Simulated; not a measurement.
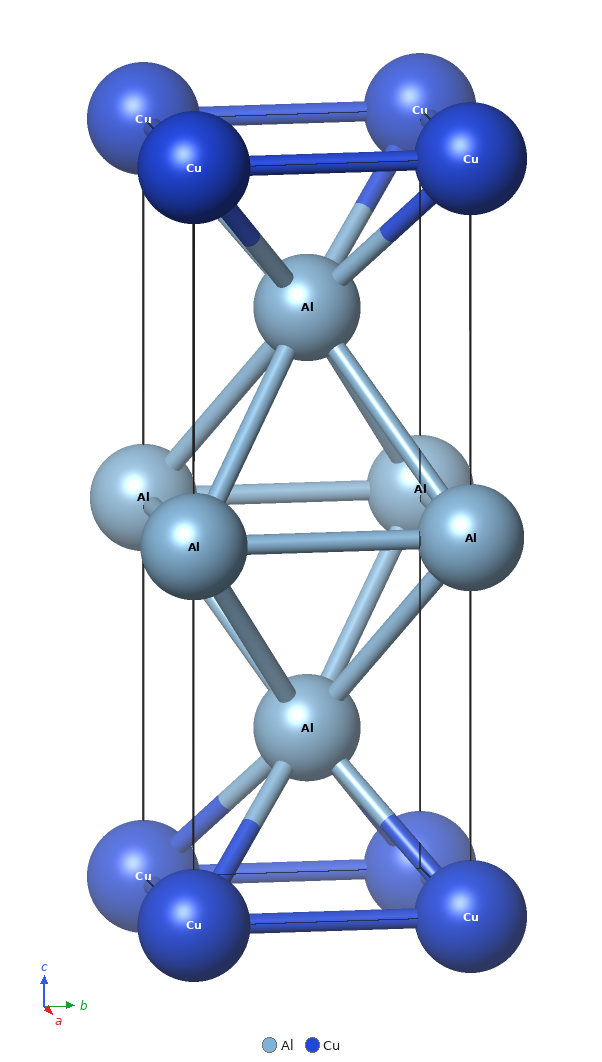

This ball-and-stick model is shown slightly off an axis. The conventional unit cell is outlined; an atom on or near a face, edge or corner is repeated at each equivalent position. Cell: a = 2.80 Å, b = 2.80 Å, c = 7.68 Å, α = 90.00°, β = 90.00°, γ = 90.00°.

The cell started as a structure listed in the Materials Project. Earlier steps of the study may have refined or changed the cell and positions. It went into a calculation with the program.

Q: What can be read from this drawing?

A: It has the composition Al3Cu. The space group is P4/mmm (No. 123); the lattice is primitive tetragonal. There are 4 atoms in the cell: 3 Al, 1 Cu. The numbers of neighbours within bonding distance are Al 12 and Cu 12.

Computational set-up: DFT r2SCAN, scalar-relativistic, plane waves, PAW, plane waves to 500 eV, a 16×16×6 mesh of k-points, Gaussian smearing of 0.1 eV, no spin polarisation.

Q: Metal or not?

A: No gap: in this calculation bands cross the Fermi level.

Q: What net charge does each kind of atom have (Bader)?

A: Al +0.02 to +0.57 e; Cu -1.17 e.

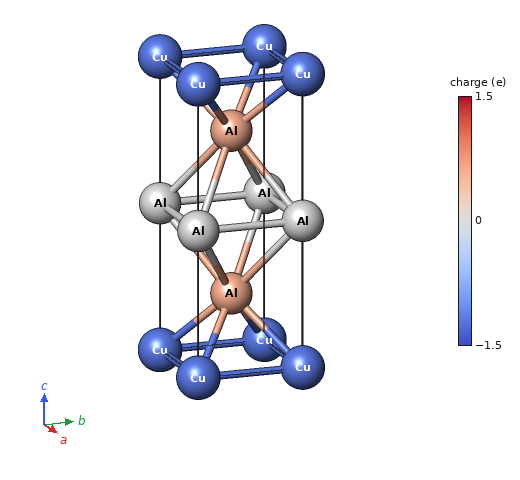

The atoms coloured by those charges. The run's cell of 4 atoms is drawn.

Q: Is this an equilibrium geometry for the method given?

A: No. The largest force is 0.07 eV/Å, on Al. The pressure is -3.3 GPa, so the cell would contract.

Time and hardware: the r2SCAN single point behind this (4 atoms in its input) needed 2.4 min on one thread of Intel Xeon Platinum 8259CL (Skylake/Cascade Lake), with a peak memory of 0.87 GiB. Command: `dft run input.yaml --threads 1 --pin off --max-ram 2560MiB --backend cpu --events-out ev --progress --plain --runs-dir out`. The host was shared with other jobs. The program was a development build.
